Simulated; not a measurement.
# Run report: NiSi32, nudged elastic band (part 1 of 3)

System: NiSi32 (defect cell, 33 atoms in the cell).
Method: DFT PBE, scalar-relativistic, plane waves, PAW, no spin polarisation.

The structure derives from an entry of the Crystallography Open Database.

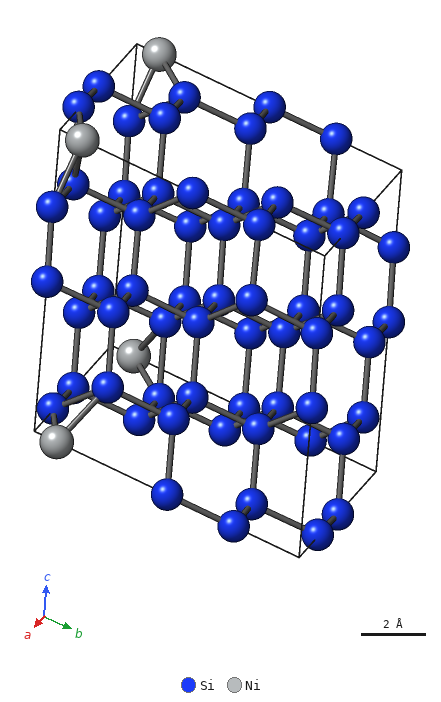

*The starting structure (ball-and-stick view of the cell of the calculation, seen slightly off an axis).*

Near neighbours in the crystal (not all of them lie inside the picture): Si has 4 Si at 2.34 to 2.38 Å; Si has 1 Ni at 2.31 to 2.38 Å and 4 Si at 2.34 to 2.42 Å; Ni has 6 Si at 2.31 to 2.38 Å.

Input file:
```yaml
crystal:
  lattice:
    - [5.4696766502, -5.4696766502, -5.4696766502]
    - [-5.4696766502, 5.4696766502, -5.4696766502]
    - [5.4696766502, 5.4696766502, 5.4696766502]
  atoms:
    - { symbol: Si, position: [0.7499472424, 0.251553919, 0.7499481062] }
    - { symbol: Si, position: [0.7418794101, -0.0045052723, 1.03311e-05] }
    - { symbol: Si, position: [0.4991076814, 0.49874212, 0.7501307243] }
    - { symbol: Si, position: [0.7489804203, 0.7486100468, 0.2498710318] }
    - { symbol: Si, position: [0.4991590423, 0.2500817547, -3.9301e-06] }
    - { symbol: Si, position: [0.7501322652, 0.4987398343, 0.4991048824] }
    - { symbol: Si, position: [0.5008892552, -0.0003694814, 0.2510176264] }
    - { symbol: Si, position: [0.2498708269, 0.7486085607, 0.7489762944] }
    - { symbol: Si, position: [0.250050445, 0.5016036074, 2.4961e-06] }
    - { symbol: Si, position: [0.5008415554, 0.7509256767, 0.5008398351] }
    - { symbol: Si, position: [6.1921e-06, -0.0045000538, 0.7418822927] }
    - { symbol: Si, position: [0.2581314602, 0.2536186581, 0.2581347885] }
    - { symbol: Si, position: [0.2510190852, -0.0003709877, 0.5008873905] }
    - { symbol: Si, position: [-5.5044e-06, 0.7527334327, -9.5216e-06] }
    - { symbol: Si, position: [1.1542e-06, 0.5016015856, 0.2500471193] }
    - { symbol: Si, position: [-1.464e-06, 0.2500819255, 0.4991593109] }
    - { symbol: Si, position: [0.7501280469, 0.2497927396, 0.4998773492] }
    - { symbol: Si, position: [0.7486633137, 0.0017245164, 0.7486668623] }
    - { symbol: Si, position: [0.5039263417, 0.5042634544, 0.5039243972] }
    - { symbol: Si, position: [0.7478946131, 0.7480183669, 1.1868e-06] }
    - { symbol: Si, position: [0.4998763901, 0.2497940147, 0.7501254873] }
    - { symbol: Si, position: [0.7497515095, 0.4996621194, 0.2498660969] }
    - { symbol: Si, position: [0.49608209, 0.0003404013, -1.1868e-06] }
    - { symbol: Si, position: [0.2502499137, 0.7499146385, 0.5001184369] }
    - { symbol: Si, position: [0.249868215, 0.4996626425, 0.7497509503] }
    - { symbol: Si, position: [0.5001228776, 0.7499182453, 0.2502499831] }
    - { symbol: Si, position: [1.8737e-06, 0.0003419626, 0.4960844775] }
    - { symbol: Si, position: [0.2513440101, 0.2530608731, 1.325e-06] }
    - { symbol: Si, position: [0.2520993643, 0.00011377, 0.2520980527] }
    - { symbol: Si, position: [1.4435e-06, 0.7480209455, 0.7478878688] }
    - { symbol: Si, position: [-1.1542e-06, 0.5014512424, -1.5873e-06] }
    - { symbol: Si, position: [-1.7097e-06, 0.2530584997, 0.2513435769] }
    - { symbol: Ni, position: [1.1038e-05, 0.084623299, 1.59667e-05] }
basis:
  ecutwfc: 420
  xc_grid: 2
kpoints:
  mp_grid: { grid: [2, 2, 2], shift: [0.5, 0.5, 0.5] }
hamiltonian:
  xc: pbe
scf:
  occupations: { method: gaussian, width: 0.02 }
output:
  forces: true
neb:
  images: 5
  f_tol: 0.05
  max_iterations: 70
  order_check: false
  final_atoms:
    - { symbol: Si, position: [0.7499141584, 0.2490743233, 0.7499158787] }
    - { symbol: Si, position: [0.7463823465, 0.0045000538, 0.0045062459] }
    - { symbol: Si, position: [0.4983988887, 0.4983963926, 0.7484468376] }
    - { symbol: Si, position: [0.7499143152, 0.7499182453, 0.2490772876] }
    - { symbol: Si, position: [0.501260985, 0.2513899532, 0.0003703735] }
    - { symbol: Si, position: [0.7484455338, 0.4983984144, 0.4983995687] }
    - { symbol: Si, position: [0.5012583782, 0.0003709877, 0.2513900729] }
    - { symbol: Si, position: [0.2490773854, 0.7499180745, 0.7499166105] }
    - { symbol: Si, position: [0.2513886043, 0.50125788, 0.0003655614] }
    - { symbol: Si, position: [0.4983941872, 0.748446081, 0.4983933234] }
    - { symbol: Si, position: [0.0045156034, 0.0045052723, 0.7463846824] }
    - { symbol: Si, position: [0.2472570456, 0.2472665673, 0.2472610629] }
    - { symbol: Si, position: [0.2513871078, 0.0003694814, 0.5012587367] }
    - { symbol: Si, position: [0.0045161304, 0.7463813419, 0.0045128022] }
    - { symbol: Si, position: [0.0003650481, 0.5012601657, 0.2513924309] }
    - { symbol: Si, position: [0.0003677337, 0.2513914393, 0.5012622662] }
    - { symbol: Si, position: [0.7502037983, 0.2500853615, 0.5003352751] }
    - { symbol: Si, position: [0.7469423459, -0.0017245164, 0.7469387974] }
    - { symbol: Si, position: [0.4985471703, 0.4985487576, 0.4985476034] }
    - { symbol: Si, position: [0.7469404519, 0.7469391269, -0.001716863] }
    - { symbol: Si, position: [0.5003317378, 0.2500817547, 0.7502046323] }
    - { symbol: Si, position: [0.7502039774, 0.5003378806, 0.25008939] }
    - { symbol: Si, position: [0.4957425149, -0.0003419626, -0.0003400889] }
    - { symbol: Si, position: [0.2500846096, 0.7502072604, 0.5003353072] }
    - { symbol: Si, position: [0.2500883078, 0.5003373575, 0.7502055725] }
    - { symbol: Si, position: [0.5003314727, 0.7502059853, 0.2500823754] }
    - { symbol: Si, position: [-0.000341588, -0.0003404013, 0.4957416887] }
    - { symbol: Si, position: [0.2519828199, 0.2519816331, -0.0001237537] }
    - { symbol: Si, position: [0.2519842828, -0.00011377, 0.2519855943] }
    - { symbol: Si, position: [-0.0017149229, 0.7469415003, 0.7469397905] }
    - { symbol: Si, position: [-0.0003390572, 0.4957365456, -0.0003371128] }
    - { symbol: Si, position: [-0.0001330766, 0.2519790545, 0.251980498] }
    - { symbol: Ni, position: [-0.0846073324, -0.084623299, -0.084612261] }
```

Run on 4 threads of Arm Neoverse V1, 24 GiB of memory available, shared host.

Launched with:
```bash
dft run input.yaml --threads 4 --pin off --max-ram 10240MiB --backend cpu --events-out ev --progress --plain --runs-dir out
```

What the program printed:
```
Warning: neb: disabling space-group detection — the band's intermediate images generally break the endpoint symmetry, so no spatial operation reduces the k-mesh or symmetrises the density, except that a semilocal band can use its path's symmetry ahead of convergence; time reversal is kept, so that k and −k are solved as one point where they differ and the mesh holds both, and exact exchange and, on two spinor components, a DFT+U term hold to it where the run has them: on two components no moment then forms, and a state that bears one, which a typed moment (crystal.atoms[].spin; refused beside efield: under a hybrid functional) reaches, can lie lower, under hf by electronvolts; crystal.symmetry.detect: false (a key that needs symmetry detection or time reversal refuses this as the deck is read) with time_reversal: false beside it drops time reversal too
Engine: dft, aarch64-unknown-linux-gnu
Pseudopotentials: kind: paw
Pseudopotential: Si, paw, valence charge 4, recommended cutoff 420 eV (normal), Si.paw
Pseudopotential: Ni, paw, valence charge 18, recommended cutoff 420 eV (normal), Ni.paw
Functional definition: PBE
  parameter kappa = 0.804
  parameter beta = 0.06672455060314922
  exchange = pbe_x(kappa = kappa, mu = beta*pi^2/3)
  correlation = pbe_c(beta = beta)
parallel-image band execution: 4 concurrent image workers
NEB image 0
Crystal: 33 atoms, lattice volume = 654.553 Å³
Basis set: ecut = 420 eV, 12839 PW (Γ), exchange–correlation on 128×128×128 points (8 copies of the dense FFT grid, shifted against one another)
Bands: 106, of which v1, the nominal top of the filled ones, is band 73 counted from 1 (72 counted from 0)
Symmetry: 1 space group operations
k-points: 4 of 8 (time reversal used)
Non-local potential: Si, projectors of the file, l = 0: 2, l = 1: 2, l = 2: 2
Non-local potential: Ni, projectors of the file, l = 0: 3, l = 1: 2, l = 2: 3, l = 3: 1
PAW form: soft (Blöchl's): semilocal exchange-correlation on the pseudo side does not see the compensation charge
PAW one-centre angular grid: Si, 110 points (default); XC on 64 Gauss nodes
PAW one-centre angular grid: Ni, 590 points (default); XC on 64 Gauss nodes
Initial density: superposition of atomic densities (neutral atoms: chi_scale 0, normalization atom), corrected by the library's trained network
Initial wavefunctions: pseudopotential atomic-orbital guess
Functional: x = pbe(κ = 0.804, μ = 0.2195149727645171), c = pbe(β = 0.06672455060314922)
SCF iter   1: F=—  HF=-26184.969270 eV  |F-HF|=—  |Δ(HF+E_count)|=         —  Δρ=5.14e-3  dr2=2.05e-1  ethr=1.77e-3  ⟨swp⟩=6.0  Hψ=1908  notcnv=0  defer=60
preconditioner: auto → Resta (q_TF=auto, 2.125 Å⁻¹)  ε∞=5.9  [insulator: Δε(μ)=0.917 eV  Ē_g=7.665 eV  σ=0.020 eV  W_gap=1.00  n_scr=86 (ndim 8)  ℏωp=17.0 eV  f_vac=0.000  D(μ)=0.00/eV (n_scr^D=0)  ε∞_Penn≈5.9]
SCF iter   2: F=—  HF=-26184.953121 eV  |F-HF|=—  |Δ(HF+E_count)|=   1.61e-2  Δρ=1.55e-3  dr2=2.87e-2  ethr=1.40e-4  ⟨swp⟩=2.5  Hψ=545  notcnv=0  defer=102
SCF iter   3: F=—  HF=-26184.947880 eV  |F-HF|=—  |Δ(HF+E_count)|=   5.24e-3  Δρ=1.08e-3  dr2=7.85e-3  ethr=1.96e-5  ⟨swp⟩=2.0  Hψ=630  notcnv=0  defer=103
SCF iter   4: F=—  HF=-26184.946925 eV  |F-HF|=—  |Δ(HF+E_count)|=   9.55e-4  Δρ=1.79e-4  dr2=2.40e-4  ethr=5.37e-6  ⟨swp⟩=2.0  Hψ=458  notcnv=0  defer=103
SCF iter   5: F=—  HF=-26184.946949 eV  |F-HF|=—  |Δ(HF+E_count)|=   2.44e-5  Δρ=6.34e-5  dr2=2.30e-5  ethr=1.64e-7  ⟨swp⟩=2.0  Hψ=557  notcnv=0  defer=103
SCF iter   6: F=—  HF=-26184.946693 eV  |F-HF|=—  |Δ(HF+E_count)|=   2.56e-4  Δρ=8.76e-6  dr2=7.82e-7  ethr=1.58e-8  ⟨swp⟩=2.0  Hψ=673  notcnv=0  defer=103
SCF iter   7: F=-26184.946694 eV  HF=-26184.946694 eV  |F-HF|=1.45e-8  |Δ(HF+E_count)|=   4.60e-7  Δρ=4.06e-6  dr2=8.91e-8  ethr=6.85e-11  ⟨swp⟩=5.0  Hψ=1332  notcnv=0
SCF 1 converged in 7 iterations: F = -26184.946694 eV  dr2 = 8.91e-8
  greatest PAW one-centre occupation: 1.001 electrons in one spin orbital (limit 2), on the Ni atom at site 32 (counted from 0), in its partial waves of l = 1
NSCF: frozen V_eff on 4 k-points
NEB image 6
SCF iter   1: F=—  HF=-26184.969426 eV  |F-HF|=—  |Δ(HF+E_count)|=         —  Δρ=5.10e-3  dr2=2.03e-1  ethr=1.77e-3  ⟨swp⟩=6.0  Hψ=1913  notcnv=0  defer=60
SCF iter   2: F=—  HF=-26184.953097 eV  |F-HF|=—  |Δ(HF+E_count)|=   1.63e-2  Δρ=1.54e-3  dr2=2.86e-2  ethr=1.39e-4  ⟨swp⟩=2.2  Hψ=544  notcnv=0  defer=102
SCF iter   3: F=—  HF=-26184.947876 eV  |F-HF|=—  |Δ(HF+E_count)|=   5.22e-3  Δρ=1.09e-3  dr2=7.83e-3  ethr=1.96e-5  ⟨swp⟩=2.0  Hψ=630  notcnv=0  defer=103
SCF iter   4: F=—  HF=-26184.946939 eV  |F-HF|=—  |Δ(HF+E_count)|=   9.37e-4  Δρ=1.80e-4  dr2=2.41e-4  ethr=5.36e-6  ⟨swp⟩=2.0  Hψ=458  notcnv=0  defer=103
SCF iter   5: F=—  HF=-26184.946979 eV  |F-HF|=—  |Δ(HF+E_count)|=   3.95e-5  Δρ=6.34e-5  dr2=2.27e-5  ethr=1.65e-7  ⟨swp⟩=2.0  Hψ=539  notcnv=0  defer=103
SCF iter   6: F=—  HF=-26184.946693 eV  |F-HF|=—  |Δ(HF+E_count)|=   2.85e-4  Δρ=8.88e-6  dr2=7.66e-7  ethr=1.55e-8  ⟨swp⟩=2.0  Hψ=673  notcnv=0  defer=103
SCF iter   7: F=-26184.946694 eV  HF=-26184.946694 eV  |F-HF|=2.26e-8  |Δ(HF+E_count)|=   4.62e-7  Δρ=4.26e-6  dr2=9.55e-8  ethr=6.85e-11  ⟨swp⟩=5.0  Hψ=1403  notcnv=0
SCF 2 converged in 7 iterations: F = -26184.946694 eV  dr2 = 9.55e-8
[... from here on the iterations of each SCF are left out, up to the last one ...]
NSCF: frozen V_eff on 4 k-points
NEB end point (image 0): max|allowed force component| = 2.537e-3 eV/Å (the criterion of neb.relax_end_points is 1.000e-2)
NEB end point (image 6): max|allowed force component| = 2.537e-3 eV/Å (the criterion of neb.relax_end_points is 1.000e-2)
NEB image 1
preconditioner: auto → Resta (q_TF=auto, 2.125 Å⁻¹)  ε∞=6.0  [insulator: Δε(μ)=0.933 eV  Ē_g=7.661 eV  σ=0.020 eV  W_gap=1.00  n_scr=86 (ndim 8)  ℏωp=17.0 eV  f_vac=0.000  D(μ)=0.00/eV (n_scr^D=0)  ε∞_Penn≈6.0]
SCF 3 converged in 8 iterations: F = -26184.884271 eV  dr2 = 2.22e-9
NEB image 2
preconditioner: auto → Resta (q_TF=auto, 2.125 Å⁻¹)  ε∞=6.0  [insulator: Δε(μ)=0.926 eV  Ē_g=7.659 eV  σ=0.020 eV  W_gap=1.00  n_scr=86 (ndim 8)  ℏωp=17.0 eV  f_vac=0.000  D(μ)=0.00/eV (n_scr^D=0)  ε∞_Penn≈6.0]
SCF 4 converged in 8 iterations: F = -26184.758327 eV  dr2 = 2.24e-9
NEB image 3
preconditioner: auto → Resta (q_TF=auto, 2.125 Å⁻¹)  ε∞=6.0  [insulator: Δε(μ)=0.907 eV  Ē_g=7.659 eV  σ=0.020 eV  W_gap=1.00  n_scr=86 (ndim 8)  ℏωp=17.0 eV  f_vac=0.000  D(μ)=0.00/eV (n_scr^D=0)  ε∞_Penn≈6.0]
SCF 5 converged in 8 iterations: F = -26184.693414 eV  dr2 = 2.48e-9
NEB image 4
SCF 6 converged in 8 iterations: F = -26184.758327 eV  dr2 = 2.19e-9
NEB image 5
SCF 7 converged in 8 iterations: F = -26184.884271 eV  dr2 = 2.51e-9
NEB iter   1: max|band force component| = 1.104e0 eV/Å  barrier→ = 0.2533 eV  barrier← = 0.2533 eV  Δτ_max = 0.0333 Å  (54 SCF iters)
NEB image 1
Initial density: handed on by an earlier stage of this run
Initial wavefunctions: those handed on with the density
preconditioner: auto → Resta (q_TF=auto, 2.125 Å⁻¹)  ε∞=6.0  [insulator: Δε(μ)=0.856 eV  Ē_g=7.650 eV  σ=0.020 eV  W_gap=1.00  n_scr=86 (ndim 8)  ℏωp=17.0 eV  f_vac=0.000  D(μ)=0.00/eV (n_scr^D=0)  ε∞_Penn≈6.0]
SCF 8 converged in 6 iterations: F = -26184.904989 eV  dr2 = 1.72e-8
NEB image 2
preconditioner: auto → Resta (q_TF=auto, 2.125 Å⁻¹)  ε∞=6.0  [insulator: Δε(μ)=0.847 eV  Ē_g=7.645 eV  σ=0.020 eV  W_gap=1.00  n_scr=86 (ndim 8)  ℏωp=17.0 eV  f_vac=0.000  D(μ)=0.00/eV (n_scr^D=0)  ε∞_Penn≈6.0]
SCF 9 converged in 6 iterations: F = -26184.816859 eV  dr2 = 4.43e-8
NEB image 3
preconditioner: auto → Resta (q_TF=auto, 2.125 Å⁻¹)  ε∞=6.0  [insulator: Δε(μ)=0.813 eV  Ē_g=7.643 eV  σ=0.020 eV  W_gap=1.00  n_scr=86 (ndim 8)  ℏωp=17.0 eV  f_vac=0.000  D(μ)=0.00/eV (n_scr^D=0)  ε∞_Penn≈6.0]
SCF 10 converged in 6 iterations: F = -26184.770390 eV  dr2 = 6.19e-8
NEB image 4
SCF 11 converged in 6 iterations: F = -26184.816859 eV  dr2 = 4.43e-8
NEB image 5
SCF 12 converged in 6 iterations: F = -26184.904989 eV  dr2 = 1.73e-8
NEB iter   2: max|band force component| = 8.342e-1 eV/Å  barrier→ = 0.1763 eV  barrier← = 0.1763 eV  Δτ_max = 0.1179 Å  (30 SCF iters)
[... from here on the SCF iterations and repeated set-up lines of each step are left out, up to the last step ...]
NEB image 1
SCF 13 converged in 6 iterations: F = -26184.925335 eV  dr2 = 6.89e-8
NEB image 2
SCF 14 converged in 7 iterations: F = -26184.871220 eV  dr2 = 1.51e-8
NEB image 3
SCF 15 converged in 7 iterations: F = -26184.840023 eV  dr2 = 2.14e-8
NEB image 4
SCF 16 converged in 7 iterations: F = -26184.871220 eV  dr2 = 1.51e-8
NEB image 5
SCF 17 converged in 6 iterations: F = -26184.925335 eV  dr2 = 6.88e-8
NEB iter   3: max|band force component| = 2.670e-1 eV/Å  barrier→ = 0.1067 eV  barrier← = 0.1067 eV  CI = image 3  Δτ_max = 0.0624 Å  (33 SCF iters)
NEB image 1
SCF 18 converged in 6 iterations: F = -26184.928549 eV  dr2 = 1.29e-8
NEB image 2
SCF 19 converged in 6 iterations: F = -26184.881193 eV  dr2 = 3.11e-8
NEB image 3
SCF 20 converged in 6 iterations: F = -26184.853731 eV  dr2 = 4.81e-8
NEB image 4
SCF 21 converged in 6 iterations: F = -26184.881193 eV  dr2 = 3.11e-8
NEB image 5
SCF 22 converged in 6 iterations: F = -26184.928549 eV  dr2 = 1.28e-8
NEB iter   4: max|band force component| = 9.899e-2 eV/Å  barrier→ = 0.0930 eV  barrier← = 0.0930 eV  CI = image 3  Δτ_max = 0.0513 Å  (30 SCF iters)
NEB image 1
SCF 23 converged in 6 iterations: F = -26184.928465 eV  dr2 = 4.40e-9
NEB image 2
SCF 24 converged in 6 iterations: F = -26184.882939 eV  dr2 = 1.78e-8
NEB image 3
SCF 25 converged in 6 iterations: F = -26184.857745 eV  dr2 = 3.36e-8
NEB image 4
SCF 26 converged in 6 iterations: F = -26184.882939 eV  dr2 = 1.78e-8
NEB image 5
SCF 27 converged in 6 iterations: F = -26184.928465 eV  dr2 = 4.46e-9
NEB iter   5: max|band force component| = 4.532e-2 eV/Å  barrier→ = 0.0889 eV  barrier← = 0.0889 eV  CI = image 3  Δτ_max = 0.0269 Å  (30 SCF iters)
NEB image 3
iter 1 solved again at ethr=5.28e-6 eV; its pass at ethr=3.10e-3 eV (dr2=7.71e-3 eV) is discarded
SCF iter   1: F=—  HF=-26184.861174 eV  |F-HF|=—  |Δ(HF+E_count)|=         —  Δρ=1.15e-3  dr2=7.80e-3  ethr=5.28e-6  ⟨swp⟩=5.5  Hψ=1788  notcnv=0
preconditioner: auto → Resta (q_TF=auto, 2.125 Å⁻¹)  ε∞=6.0  [insulator: Δε(μ)=0.793 eV  Ē_g=7.632 eV  σ=0.020 eV  W_gap=1.00  n_scr=86 (ndim 8)  ℏωp=17.0 eV  f_vac=0.000  D(μ)=0.00/eV (n_scr^D=0)  ε∞_Penn≈6.0]
SCF iter   2: F=—  HF=-26184.859341 eV  |F-HF|=—  |Δ(HF+E_count)|=   1.83e-3  Δρ=4.66e-4  dr2=1.28e-3  ethr=5.28e-6  ⟨swp⟩=2.5  Hψ=750  notcnv=0
SCF iter   3: F=—  HF=-26184.859020 eV  |F-HF|=—  |Δ(HF+E_count)|=   3.22e-4  Δρ=1.45e-4  dr2=8.86e-5  ethr=8.79e-7  ⟨swp⟩=2.0  Hψ=716  notcnv=0
SCF iter   4: F=—  HF=-26184.858687 eV  |F-HF|=—  |Δ(HF+E_count)|=   3.32e-4  Δρ=4.25e-5  dr2=6.89e-6  ethr=6.07e-8  ⟨swp⟩=2.0  Hψ=716  notcnv=0
SCF iter   5: F=—  HF=-26184.858689 eV  |F-HF|=—  |Δ(HF+E_count)|=   1.25e-6  Δρ=5.87e-6  dr2=1.97e-7  ethr=4.72e-9  ⟨swp⟩=2.0  Hψ=711  notcnv=0
SCF iter   6: F=-26184.858689 eV  HF=-26184.858689 eV  |F-HF|=5.92e-9  |Δ(HF+E_count)|=   5.96e-8  Δρ=1.10e-6  dr2=9.83e-9  ethr=6.85e-11  ⟨swp⟩=4.8  Hψ=1197  notcnv=0
SCF 28 converged in 6 iterations: F = -26184.858689 eV  dr2 = 9.83e-9
NEB image 1
NSCF: frozen V_eff on 4 k-points
NEB image 2
NSCF: frozen V_eff on 4 k-points
NEB image 4
NSCF: frozen V_eff on 4 k-points
NEB image 5
NSCF: frozen V_eff on 4 k-points
NEB image 3
NSCF: frozen V_eff on 4 k-points
the band table was solved once a step of the walk had ended and its energy, with any forces and stress, was formed, with the checks that follow a solve (2009 applications of the Hamiltonian). They found nothing against the state; the energy, forces and stress were not computed again (output.eigenvalues in the input reference)
NEB iter   6: max|band force component| = 4.395e-2 eV/Å  barrier→ = 0.0880 eV  barrier← = 0.0880 eV  CI = image 3  Δτ_max = 0.0000 Å  (6 SCF iters)
```
